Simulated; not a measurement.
# TiSi$_{6}$: single-point calculation (part 2 of 2)

Continued. System: TiSi$_{6}$ (slab, 7 atoms in the cell). Method: DFT, PBEsol, plane waves, PAW, spin-polarised; cutoff 420 eV, 8×8×1 k-mesh, tetrahedron occupations, collinear spins. The structure derives from an entry of the Crystallography Open Database.

Geometry of the input (Å; fractional positions):
```
3.8417  0.0000  0.0000
0.0000  3.8417  0.0000
0.0000  0.0000  25.7913
Si 0.0000  0.5000  0.3296
Si 0.0000  0.0000  0.3822
Si 0.5000  0.0000  0.4349
Si 0.5000  0.5000  0.4872
Si 0.0000  0.5000  0.5405
Si 0.0000  0.0000  0.5924
Ti 0.0000  0.0000  0.6869
```

## The program's output, continued
```
SCF iter   1: F=—  HF=-6198.347112 eV  |F-HF|=—  |Δ(HF+E_count)|=         —  Δρ=2.54e-2 (↑2.54e-2 ↓1.62e-2)  dr2=3.11e1  dr2_m=6.94e-1  M=1.502 μB ∫|m|=1.596 μB  β_m=0.30  ethr=3.10e-3  p=-0.000 e·Å  D=-4.22e-7 V/Å  ΔV_dip=0.00 eV  dr2_dipole=1.47e1  V_vac-E_F(+/−)=5.83/5.83 eV  ⟨swp⟩=8.9  Hψ=8350  notcnv=0
efield: sawtooth ramp at fractional position 0.9883 (placed from the atoms, in the widest stretch of the axis that holds none; the zero of the levels goes with the place), width 0.0400; the density the first Hamiltonian is built on has a dipole p = -0.000 e·Å; the dipole correction subtracts the counter field D = -4.22e-7 V/Å, which shifts the + side's vacuum level by +0.00 eV against the − side's; the planar-averaged density in the ramp window peaks in size at 1.4e-6 e/Å³
preconditioner: auto → none  [metal: no gap  n_scr=42 (ndim 8)  ℏωp=10.1 eV  f_vac=0.471  sad-step TF]
SCF iter   2: F=—  HF=-6197.584564 eV  |F-HF|=—  |Δ(HF+E_count)|=   7.63e-1  Δρ=1.57e-2 (↑1.57e-2 ↓1.27e-2)  dr2=5.62e0  dr2_m=7.98e-2  M=2.461 μB ∫|m|=2.591 μB  β_m=1.00  ethr=3.10e-3  p=0.000 e·Å  D=7.85e-6 V/Å  ΔV_dip=-0.00 eV  dr2_dipole=9.41e-2  V_vac-E_F(+/−)=6.27/6.27 eV  ⟨swp⟩=2.9  Hψ=2409  notcnv=0  defer=102  κ⁻¹=1.0e0(r=1)
SCF iter   3: F=—  HF=-6197.038839 eV  |F-HF|=—  |Δ(HF+E_count)|=   5.46e-1  Δρ=9.54e-3 (↑9.54e-3 ↓7.37e-3)  dr2=5.67e0  dr2_m=8.51e-2  M=2.322 μB ∫|m|=2.534 μB  β_m=0.30  ethr=3.10e-3  p=0.168 e·Å  D=7.97e-2 V/Å  ΔV_dip=-2.06 eV  dr2_dipole=6.77e-3  V_vac-E_F(+/−)=2.94/5.00 eV  ⟨swp⟩=4.7  Hψ=4171  notcnv=0  defer=94  κ⁻¹=4.1e-1(r=2)
SCF iter   4: F=—  HF=-6197.228456 eV  |F-HF|=—  |Δ(HF+E_count)|=   1.90e-1  Δρ=9.18e-3 (↑9.18e-3 ↓7.94e-3)  dr2=3.03e1  dr2_m=1.32e-2  M=2.678 μB ∫|m|=2.796 μB  β_m=1.00  ethr=3.10e-3  p=0.228 e·Å  D=1.09e-1 V/Å  ΔV_dip=-2.80 eV  dr2_dipole=1.77e1  V_vac-E_F(+/−)=3.58/6.38 eV  ⟨swp⟩=3.5  Hψ=2870  notcnv=0  defer=97  κ⁻¹=5.4e-2(r=3)
SCF iter   5: F=—  HF=-6196.685449 eV  |F-HF|=—  |Δ(HF+E_count)|=   5.43e-1  Δρ=1.08e-2 (↑1.08e-2 ↓5.83e-3)  dr2=5.57e0  dr2_m=1.18e-1  M=2.055 μB ∫|m|=2.260 μB  β_m=0.30  ethr=3.10e-3  p=0.110 e·Å  D=5.24e-2 V/Å  ΔV_dip=-1.35 eV  dr2_dipole=3.25e0  V_vac-E_F(+/−)=4.10/5.45 eV  ⟨swp⟩=2.7  Hψ=2160  notcnv=0  defer=93  κ⁻¹=1.3e-3(r=4)
SCF iter   6: F=—  HF=-6196.563781 eV  |F-HF|=—  |Δ(HF+E_count)|=   1.22e-1  Δρ=3.33e-3 (↑3.33e-3 ↓2.28e-3)  dr2=1.20e-1  dr2_m=1.16e-2  M=2.399 μB ∫|m|=2.594 μB  β_m=0.30  ethr=3.10e-3  p=0.150 e·Å  D=7.15e-2 V/Å  ΔV_dip=-1.85 eV  dr2_dipole=1.24e-2  V_vac-E_F(+/−)=3.65/5.49 eV  ⟨swp⟩=1.9  Hψ=1546  notcnv=0  defer=91  κ⁻¹=7.4e-4(r=5)
SCF iter   7: F=—  HF=-6196.565031 eV  |F-HF|=—  |Δ(HF+E_count)|=   1.25e-3  Δρ=1.88e-3 (↑1.88e-3 ↓1.21e-3)  dr2=4.92e-2  dr2_m=5.27e-3  M=2.430 μB ∫|m|=2.628 μB  β_m=1.00  ethr=3.32e-4  p=0.165 e·Å  D=7.84e-2 V/Å  ΔV_dip=-2.02 eV  dr2_dipole=2.59e-2  V_vac-E_F(+/−)=3.49/5.51 eV  ⟨swp⟩=2.7  Hψ=2036  notcnv=0  defer=96  κ⁻¹=1.0e-4(r=6)
SCF iter   8: F=—  HF=-6196.573612 eV  |F-HF|=—  |Δ(HF+E_count)|=   8.58e-3  Δρ=8.57e-4 (↑8.57e-4 ↓5.45e-4)  dr2=6.00e-3  dr2_m=5.36e-4  M=2.439 μB ∫|m|=2.650 μB  β_m=0.30  ethr=1.37e-4  p=0.154 e·Å  D=7.32e-2 V/Å  ΔV_dip=-1.89 eV  dr2_dipole=2.17e-3  V_vac-E_F(+/−)=3.57/5.46 eV  ⟨swp⟩=2.6  Hψ=1698  notcnv=0  defer=96  κ⁻¹=2.5e-5(r=7)
SCF iter   9: F=—  HF=-6196.574701 eV  |F-HF|=—  |Δ(HF+E_count)|=   1.09e-3  Δρ=3.95e-4 (↑3.95e-4 ↓3.09e-4)  dr2=1.79e-3  dr2_m=2.16e-4  M=2.454 μB ∫|m|=2.665 μB  β_m=1.00  ethr=1.67e-5  p=0.157 e·Å  D=7.47e-2 V/Å  ΔV_dip=-1.93 eV  dr2_dipole=8.57e-4  V_vac-E_F(+/−)=3.54/5.46 eV  ⟨swp⟩=3.0  Hψ=2018  notcnv=0  defer=96  κ⁻¹=2.2e-6(r=8)
SCF iter  10: F=—  HF=-6196.575781 eV  |F-HF|=—  |Δ(HF+E_count)|=   1.08e-3  Δρ=3.12e-4 (↑3.12e-4 ↓1.19e-4)  dr2=2.14e-3  dr2_m=1.05e-4  M=2.471 μB ∫|m|=2.684 μB  β_m=0.30  ethr=4.96e-6  p=0.163 e·Å  D=7.73e-2 V/Å  ΔV_dip=-1.99 eV  dr2_dipole=1.05e-3  V_vac-E_F(+/−)=3.47/5.46 eV  ⟨swp⟩=3.2  Hψ=2117  notcnv=0  defer=96  κ⁻¹=6.3e-7(r=8)
SCF iter  11: F=—  HF=-6196.575866 eV  |F-HF|=—  |Δ(HF+E_count)|=   8.53e-5  Δρ=1.41e-4 (↑1.41e-4 ↓1.08e-4)  dr2=8.22e-5  dr2_m=3.81e-5  M=2.485 μB ∫|m|=2.696 μB  β_m=1.00  ethr=4.96e-6  p=0.163 e·Å  D=7.73e-2 V/Å  ΔV_dip=-1.99 eV  dr2_dipole=9.62e-6  V_vac-E_F(+/−)=3.47/5.46 eV  ⟨swp⟩=1.8  Hψ=1376  notcnv=0  defer=96  κ⁻¹=2.1e-7(r=8)
SCF iter  12: F=—  HF=-6196.575807 eV  |F-HF|=—  |Δ(HF+E_count)|=   5.93e-5  Δρ=1.01e-4 (↑1.01e-4 ↓7.22e-5)  dr2=1.46e-4  dr2_m=1.73e-5  M=2.501 μB ∫|m|=2.712 μB  β_m=1.00  ethr=2.28e-7  p=0.163 e·Å  D=7.76e-2 V/Å  ΔV_dip=-2.00 eV  dr2_dipole=6.78e-5  V_vac-E_F(+/−)=3.46/5.46 eV  ⟨swp⟩=3.9  Hψ=2866  notcnv=0  defer=96  κ⁻¹=3.1e-8(r=8)
SCF iter  13: F=—  HF=-6196.575807 eV  |F-HF|=—  |Δ(HF+E_count)|=   6.47e-8  Δρ=6.90e-5 (↑6.90e-5 ↓4.13e-5)  dr2=3.00e-5  dr2_m=8.96e-6  M=2.506 μB ∫|m|=2.718 μB  β_m=0.30  ethr=2.28e-7  p=0.163 e·Å  D=7.77e-2 V/Å  ΔV_dip=-2.00 eV  dr2_dipole=1.17e-5  V_vac-E_F(+/−)=3.46/5.46 eV  ⟨swp⟩=2.9  Hψ=2186  notcnv=0  defer=96  κ⁻¹=3.8e-7(r=8)
SCF iter  14: F=—  HF=-6196.575809 eV  |F-HF|=—  |Δ(HF+E_count)|=   2.77e-6  Δρ=4.79e-5 (↑4.79e-5 ↓3.64e-5)  dr2=1.08e-5  dr2_m=5.75e-6  M=2.508 μB ∫|m|=2.719 μB  β_m=0.30  ethr=8.33e-8  p=0.163 e·Å  D=7.77e-2 V/Å  ΔV_dip=-2.00 eV  dr2_dipole=6.27e-6  V_vac-E_F(+/−)=3.46/5.46 eV  ⟨swp⟩=2.3  Hψ=1533  notcnv=0  defer=96  κ⁻¹=8.5e-6(r=8)
SCF iter  15: F=—  HF=-6196.575803 eV  |F-HF|=—  |Δ(HF+E_count)|=   6.74e-6  Δρ=3.68e-5 (↑3.68e-5 ↓3.57e-5)  dr2=8.77e-7  dr2_m=4.37e-6  M=2.510 μB ∫|m|=2.721 μB  β_m=1.20  ethr=3.00e-8  p=0.163 e·Å  D=7.77e-2 V/Å  ΔV_dip=-2.00 eV  dr2_dipole=2.80e-8  V_vac-E_F(+/−)=3.46/5.46 eV  ⟨swp⟩=2.4  Hψ=1680  notcnv=0  defer=96
Mixer restart at iter 15: flushing history
spin-set hold released at iteration 15 (site moments contracting): the magnetisation degrees of freedom join the quasi-Newton model from the next iteration; the mixer history was flushed
SCF iter  16: F=—  HF=-6196.575781 eV  |F-HF|=—  |Δ(HF+E_count)|=   2.15e-5  Δρ=4.76e-5 (↑4.76e-5 ↓1.83e-5)  dr2=1.01e-4  dr2_m=2.71e-6  M=2.513 μB ∫|m|=2.724 μB  β_m=1.20  ethr=2.44e-9  p=0.163 e·Å  D=7.76e-2 V/Å  ΔV_dip=-2.00 eV  dr2_dipole=6.11e-5  V_vac-E_F(+/−)=3.46/5.46 eV  ⟨swp⟩=4.1  Hψ=3531  notcnv=0  defer=96  κ⁻¹=1.0e0(r=1)
SCF iter  17: F=—  HF=-6196.575778 eV  |F-HF|=—  |Δ(HF+E_count)|=   3.71e-6  Δρ=3.38e-5 (↑3.38e-5 ↓2.54e-5)  dr2=2.31e-5  dr2_m=2.25e-6  M=2.516 μB ∫|m|=2.727 μB  β_m=1.20  ethr=2.44e-9  p=0.163 e·Å  D=7.77e-2 V/Å  ΔV_dip=-2.00 eV  dr2_dipole=1.27e-5  V_vac-E_F(+/−)=3.45/5.46 eV  ⟨swp⟩=3.6  Hψ=2013  notcnv=0  defer=96  κ⁻¹=4.3e-3(r=2)
SCF iter  18: F=—  HF=-6196.575767 eV  |F-HF|=—  |Δ(HF+E_count)|=   1.06e-5  Δρ=2.40e-5 (↑2.40e-5 ↓1.99e-5)  dr2=4.13e-6  dr2_m=1.15e-6  M=2.517 μB ∫|m|=2.728 μB  β_m=1.20  ethr=2.44e-9  p=0.163 e·Å  D=7.77e-2 V/Å  ΔV_dip=-2.00 eV  dr2_dipole=3.43e-7  V_vac-E_F(+/−)=3.46/5.46 eV  ⟨swp⟩=3.6  Hψ=2766  notcnv=0  defer=96  κ⁻¹=1.4e-3(r=3)
SCF iter  19: F=—  HF=-6196.575759 eV  |F-HF|=—  |Δ(HF+E_count)|=   8.19e-6  Δρ=1.78e-5 (↑1.78e-5 ↓1.42e-5)  dr2=1.71e-6  dr2_m=4.67e-7  M=2.520 μB ∫|m|=2.731 μB  β_m=1.20  ethr=2.44e-9  p=0.163 e·Å  D=7.77e-2 V/Å  ΔV_dip=-2.00 eV  dr2_dipole=4.03e-7  V_vac-E_F(+/−)=3.46/5.46 eV  ⟨swp⟩=3.6  Hψ=3036  notcnv=0  defer=96  κ⁻¹=6.1e-4(r=4)
SCF iter  20: F=—  HF=-6196.575749 eV  |F-HF|=—  |Δ(HF+E_count)|=   1.02e-5  Δρ=7.46e-6 (↑7.46e-6 ↓7.00e-6)  dr2=3.84e-7  dr2_m=7.76e-8  M=2.523 μB ∫|m|=2.733 μB  β_m=1.20  ethr=2.44e-9  p=0.163 e·Å  D=7.77e-2 V/Å  ΔV_dip=-2.00 eV  dr2_dipole=1.24e-7  V_vac-E_F(+/−)=3.45/5.46 eV  ⟨swp⟩=3.5  Hψ=3220  notcnv=0  defer=96  κ⁻¹=5.2e-4(r=5)
SCF iter  21: F=—  HF=-6196.575749 eV  |F-HF|=—  |Δ(HF+E_count)|=   6.59e-7  Δρ=7.12e-6 (↑7.12e-6 ↓3.30e-6)  dr2=1.56e-6  dr2_m=3.54e-8  M=2.523 μB ∫|m|=2.734 μB  β_m=1.20  ethr=1.07e-9  p=0.163 e·Å  D=7.76e-2 V/Å  ΔV_dip=-2.00 eV  dr2_dipole=7.36e-7  V_vac-E_F(+/−)=3.46/5.46 eV  ⟨swp⟩=3.0  Hψ=2252  notcnv=0  defer=96  κ⁻¹=1.4e-4(r=6)
SCF iter  22: F=—  HF=-6196.575750 eV  |F-HF|=—  |Δ(HF+E_count)|=   9.85e-7  Δρ=2.34e-6 (↑2.34e-6 ↓1.93e-6)  dr2=5.32e-8  dr2_m=1.39e-9  M=2.523 μB ∫|m|=2.734 μB  β_m=1.20  ethr=2.78e-10  p=0.163 e·Å  D=7.76e-2 V/Å  ΔV_dip=-2.00 eV  dr2_dipole=1.62e-8  V_vac-E_F(+/−)=3.46/5.46 eV  ⟨swp⟩=9.2  Hψ=6593  notcnv=0  κ⁻¹=5.7e-5(r=7)
SCF iter  23: F=-6196.575750 eV  HF=-6196.575750 eV  |F-HF|=2.37e-9  |Δ(HF+E_count)|=   4.47e-7  Δρ=1.54e-6 (↑1.54e-6 ↓1.21e-6)  dr2=9.96e-9  dr2_m=7.19e-10  M=2.523 μB ∫|m|=2.734 μB  ethr=1.48e-10  p=0.163 e·Å  D=7.76e-2 V/Å  ΔV_dip=-2.00 eV  dr2_dipole=7.89e-10  V_vac-E_F(+/−)=3.46/5.46 eV  ⟨swp⟩=3.6  Hψ=3298  notcnv=0
SCF 1 converged in 23 iterations: F = -6196.575750 eV  dr2 = 9.96e-9
  greatest PAW one-centre occupation: 0.999 electrons in one spin orbital (limit 2), on the Ti atom at site 6 (counted from 0), in its partial waves of l = 0
```

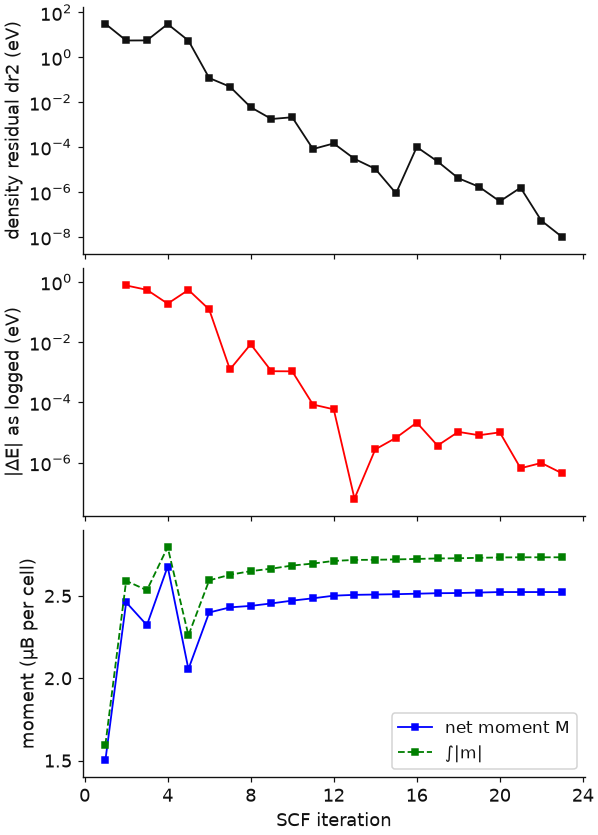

Figure 1. Convergence of the self-consistent field: density residual dr2, size of the energy change and magnetic moment against the SCF iteration. The residual falls unevenly and jumps up by a factor of two or more 3 times on the way down. The net moment goes from 1.5 to 2.5 μB per cell.

```
this state was not tested for a lower state beside it, because cold or Methfessel-Paxton smearing, or corrected tetrahedra, fill the levels in a way that the test cannot read (fill_not_monotonic; see scf.lower_state_search)
SCF converged after 23 iterations
Magnetization: 2.5234 μB (19.2617 up, 16.7383 down)
Absolute magnetization: 2.7349 μB (∫|ρ↑−ρ↓|, with the PAW one-centre terms)
Spin contamination: 0.0996 ħ² per cell (⟨S²⟩ above its minimum at these occupations)
Per-site moments (μB) at R_I (Å): [(0.03251976250333985, 0.9704316149890918), (0.010562278910014797, 0.9704316149890918), (0.002383071550460431, 0.9684600223080924), (0.0003217967374724838, 0.9684600223080924), (0.0018214652879934656, 0.9655628465065493), (-0.025917210398641054, 0.9655628465065493), (1.4436396250512884, 1.005746984195754)]
Free energy (F): -6196.575750 eV
Harris-Foulkes:  -6196.575750 eV  (|F-HF|=2.37e-9)
Internal energy: -6196.575688 eV  (E = F + TS)
E sigma→0 (E₀):  -6196.575750 eV
Entropy (-TS):   -0.000062 eV (-0.009 meV/atom)
Fermi energy:    -0.248850 eV
Dipole field:    D = 0.077597 V/Å  (p = 0.163233 e·Å, saw-weighted, corrected)
Work function:   Φ+ = 3.4557 eV   Φ− = 5.4570 eV
Levels:          The Fermi level and band energies are counted from a zero that moves with the ramp; work functions are not
--- Per-component energies (eV) ---
  E_band       = -435.636273
  E_kinetic    = 501.604355
  E_local      = -11907.551658  (includes V_loc(G=0)·N_el)
  E_nonlocal   = 170.831693
  E_hartree    = 5689.700815
  E_xc         = -416.280439
  E_vxc        = -391.047315  (∫ρ·V_xc dr)
  E_paw        = -4016.867739  (= ΣΔE_a)
  E_vpaw       = -186.858127  (= ΣTr[D̂ρ^β])
  E_aug_tail   = 0.000150  (compensation charges beyond the density's cutoff)
  E_efield     = 0.006333  (sawtooth field / dipole correction)
  E_vefield    = -2.015910  (∫n·V_field dr)
  E_ewald      = 3781.652055
  E_core_change = 0.328748  (= ΣΔE_core)
  E_smearing   = -0.000062  (= −TS)
  E_closure    = -0.000000  (closes the sum)
  Σ components = -6196.575750   (vs F -6196.575750, Δ=0.00e0)
--- Forces (eV/Å), atoms counted from 1 ---
  atom   1  Si     0.00000000     0.00000000     0.10135178
  atom   2  Si     0.00000000     0.00000000    -0.05272793
  atom   3  Si     0.00000000     0.00000000    -0.05685694
  atom   4  Si     0.00000000     0.00000000     0.00438557
  atom   5  Si     0.00000000     0.00000000    -0.01173843
  atom   6  Si     0.00000000     0.00000000     0.00876577
  atom   7  Ti     0.00000000     0.00000000     0.00683006
  max |Σ_I F_I| component: 9.88e-6 eV/Å
--- Band table (eV; the first three rows and the last of 50) ---
  k-point 0 ↑: bands = ["-57.8725", "-34.3166", "-34.2791", "-34.1766", "-11.6576", "-10.4753", "-8.7239", "-6.5193", "-4.2451", "-2.7570", "-2.6263", "-2.5504", "-1.7106", "-1.5520", "-1.4178", "-0.9439", "-0.6742", "-0.3020", "-0.1128", "0.1138", "0.1591", "0.5018", "0.8932", "0.9214", "1.5070", "1.9625"]
  k-point 1 ↑: bands = ["-57.8723", "-34.3191", "-34.2790", "-34.1763", "-11.5242", "-10.3524", "-8.5837", "-6.5938", "-4.3918", "-3.4232", "-2.7954", "-2.4490", "-2.1416", "-1.9467", "-1.3518", "-1.0409", "-0.8847", "-0.4061", "-0.1011", "0.0730", "0.2956", "0.4426", "1.1440", "1.6218", "1.8298", "2.4835"]
  k-point 2 ↑: bands = ["-57.8720", "-34.3253", "-34.2785", "-34.1758", "-11.1329", "-10.0120", "-8.1768", "-6.9981", "-5.2170", "-4.1309", "-3.4843", "-2.8567", "-2.1600", "-1.8314", "-1.3231", "-1.1992", "-0.7463", "-0.6159", "-0.2207", "-0.0791", "0.3087", "0.5269", "1.5160", "1.9453", "2.3290", "2.3438"]
  k-point 24 ↓: bands = ["-56.3446", "-32.7486", "-32.7270", "-32.7155", "-7.8559", "-7.8499", "-7.8224", "-7.6288", "-7.1528", "-6.6878", "-3.5317", "-3.5087", "-3.4531", "-3.2361", "-2.0617", "-1.4163", "-0.8053", "-0.7907", "0.4131", "0.8663", "1.1403", "1.5422", "2.2184", "2.2252", "2.2281", "2.4070"]
```

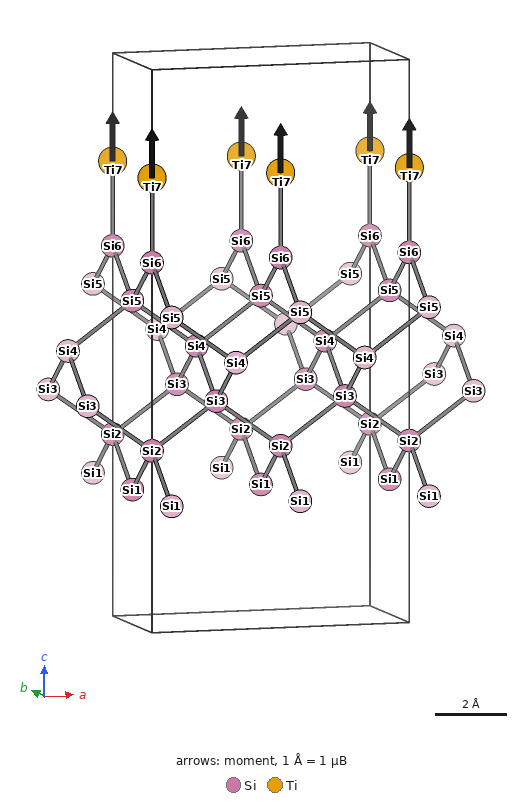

Figure 2. Magnetic moments of the sites as black arrows (ball-and-stick view of the 2 × 1 repeat of the cell, with the vacuum cut short, seen slightly off an axis; neighbours outside the cell are drawn fainter; atoms are numbered from 1 in the order of the input); small moments hardly show. The run is collinear, so the axis drawn is arbitrary. Site moments: Ti7 (1.44 μB). They are counted near the atoms and needn't add up to the moment of the cell.

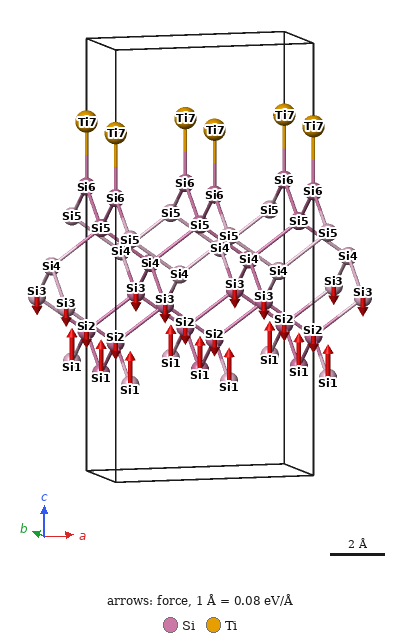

Figure 3. Forces on the atoms as red arrows (ball-and-stick view of the 2 × 1 repeat of the cell, with the vacuum cut short, seen slightly off an axis; neighbours outside the cell are drawn fainter; atoms are numbered from 1 in the order of the input); the smallest are left out. The largest act on Si1 (0.10 eV/Å); Si3 (0.06 eV/Å); Si2 (0.05 eV/Å). The geometry is not a stationary point of this energy.

## Summary

```csv
quantity,value
outcome,converged
electrons treated,36
free energy,−6196.5757 eV
Fermi energy,−0.249 eV
gap on the k-point mesh,none (metallic)
net moment of the cell,2.52 μB
integrated absolute moment,2.73 μB
largest force (length of the vector),0.101 eV/Å
hardware,"2 threads of Intel Xeon (Granite Rapids), 192 GiB of memory available, shared host"
wall time,24 s (CPU time 46 s)
peak memory,0.8 GiB
```

## Remarks

Settings noted for this run: scf.lower_state_search set to light; scf.occupations.width removed; scf.occupations.method set to tetrahedron (from gaussian). The program warns: no lower state was ruled out; forces and stress from tetrahedron occupations may miss the slope of the energy.
